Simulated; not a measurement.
# A point defect in Al2O3: what the electrons do

Supercell: a = 6.00 Å, b = 7.94 Å, c = 11.66 Å, α = 92.79°, β = 97.39°, γ = 100.89°.

Computed with DFT PBE, scalar-relativistic, plane waves, PAW.

Core electrons are frozen (PAW), so the maps are meaningful between the atoms, not at the nuclei.

## 1. The defect

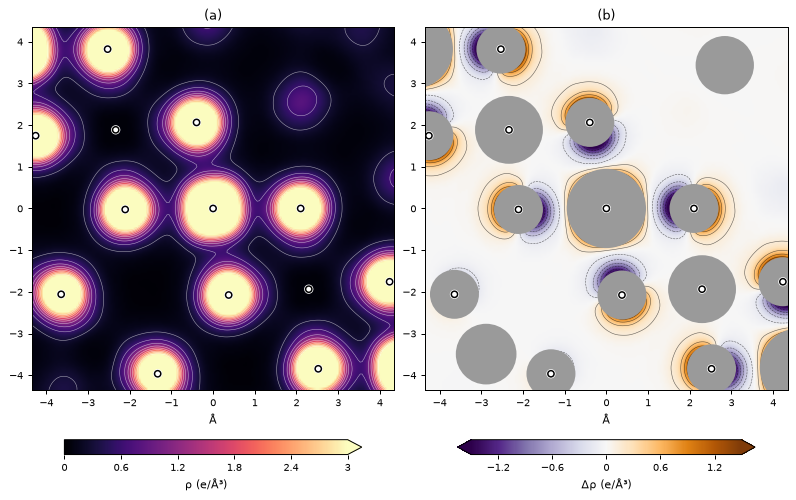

A point defect in Al2O3, in a 60-site supercell (relaxed): (a) valence pseudo-density and (b) its difference from the perfect crystal, on a plane through the defect site (centre) and two of its neighbours; periodic copies of the defect may show near the edges. Circles mark nuclei; grey discs cover the cores in (b).

Host space group R3m; k mesh 2×2×1, Gaussian smearing of 0.05 eV; spin-polarised. The host cell comes from a database of computed structures, not from a measurement. Periodic copies of the defect are only 6.0 Å apart, so its states may overlap. The defect started at one place with small seeded moments; other sites and spin states weren't tried.

> Which defect is it: interstitial Li, an oxygen vacancy or Mo on an aluminium site?

Mo on an aluminium site: the site holds an atom whose density differs from that of its host twins. Counted by group (filled d shells left out), the cell holds 3 valence electrons more than the perfect one.

## 2. Spin

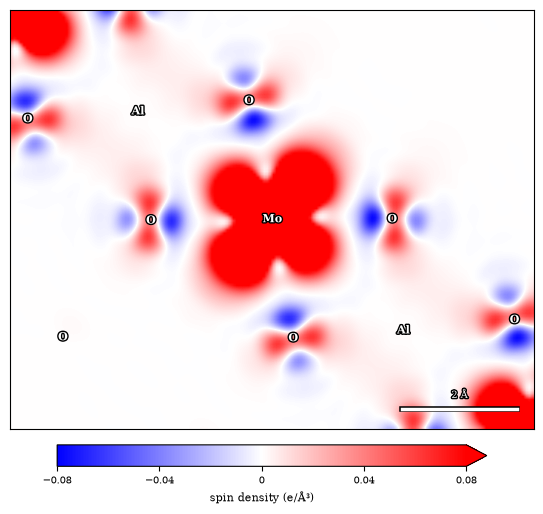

*Mo on an aluminium site in Al2O3 (60-site supercell, relaxed). Spin density (up less down): a map on a plane through the defect site (centre) and two of its neighbours; periodic copies of the defect may show near the edges.*

> How large is the moment, and where does it sit?

The supercell carries 3.0 μB.
- The unpaired spin is localised: over 95 % of it stands above the even share that like atoms far from the site hold, and about 95 % lies on the seven atoms within 2.2 Å of the site, out of 60. The largest shares are on the Mo atom at the site (75 %).
- Shares are sums over atomic cells sized by the Bader volumes, so neighbours' cells catch the tails of the central atom's orbitals, and their own moments can be near zero or opposite.

## 3. States near the Fermi level

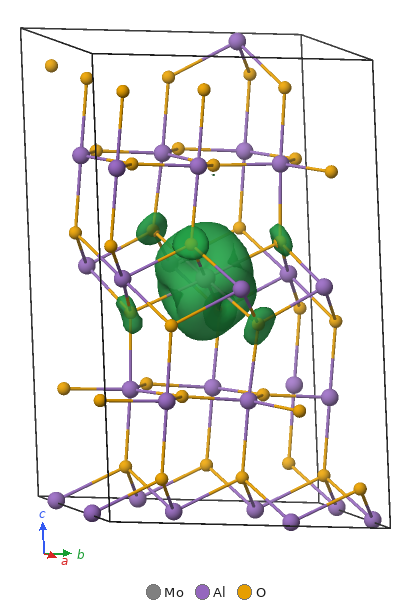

*Mo on an aluminium site in Al2O3 (60-site supercell, relaxed). Density of the Kohn–Sham states between −1.24 and −0.86 eV from the Fermi level (set midway between the highest filled and lowest empty level), scaled to one electron: green surface at 0.02 1/Å³, in the supercell (defect at the centre) seen slightly off an axis.*

> Describe this state.

The summed density of these states is localised: over 95 % of it stands above the even share that like atoms far from the site hold, and about 95 % lies on the seven atoms within 2.2 Å of the site, out of 60. The largest shares are on the Mo atom at the site (70 %).
Shares are sums over atomic cells sized by the Bader volumes.
Projected on a minimal set of atomic orbitals, a measure other than the cells, its character is Mo 4d (80 %) and O 2p (15 %).
The window holds 3 spin-orbitals, filled, all of one spin.
The perfect supercell's gap on this k mesh is 4.3 eV (semilocal functionals narrow gaps, and a coarse mesh can miss the band edges).

## 4. Changing the charge

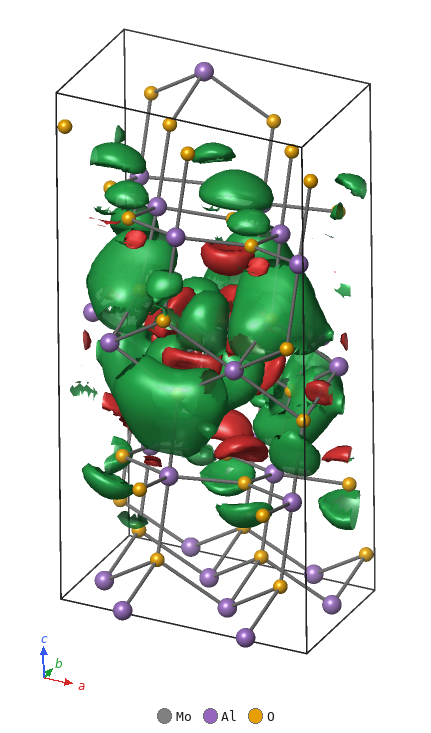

Mo on an aluminium site in Al2O3 (60-site supercell, charge +1 at the neutral defect's positions). Change of density from the neutral defect, for each electron removed, positive where density is lost: green surfaces at +0.006 and red ones at −0.006 1/Å³, in the supercell (defect at the centre) seen slightly off an axis (the regions close to the nuclei are left out). Cores are masked to 1.0 Å (Mo), 0.8 Å (Al) and 0.6 Å (O).

Host space group R3m; k mesh 2×2×1, Gaussian smearing of 0.05 eV; spin-polarised; the charge is compensated by a uniform background, with no correction for the cell's size. The host cell comes from a database of computed structures, not from a measurement. Periodic copies of the defect are only 6.0 Å apart, so its states may overlap. The defect started at one place with small seeded moments; other sites and spin states weren't tried.

> Where does the charge come from or go?

The map is the change of the whole density, so it holds the host's screening as well as the carrier: about 50 % of it stands above the even share that like atoms far from the site hold, and about 55 % lies on the seven atoms within 2.2 Å of the site, out of 60. The largest shares are on the Mo atom at the site (25 %) and six O atoms 2.1 Å from the site (30 % together).
Shares are sums over atomic cells sized by the Bader volumes.
The moment goes from 3.0 to 2.0 μB.
The moment changes by about one μB, so the electron removed is of one spin; this alone doesn't say whether it belongs to the defect or to a host band.

Timing: 5 timed runs behind this (inputs of 60 atoms) took 7.6 s to 3.7 min of wall time each (median 1.8 min), on 4 threads of Arm Neoverse V1. Launch command: `dft run input.yaml --threads 4 --pin off --max-ram 10240MiB --backend cpu --events-out ev --progress --plain --runs-dir out`. The machines were shared with other jobs. The program was a development build.
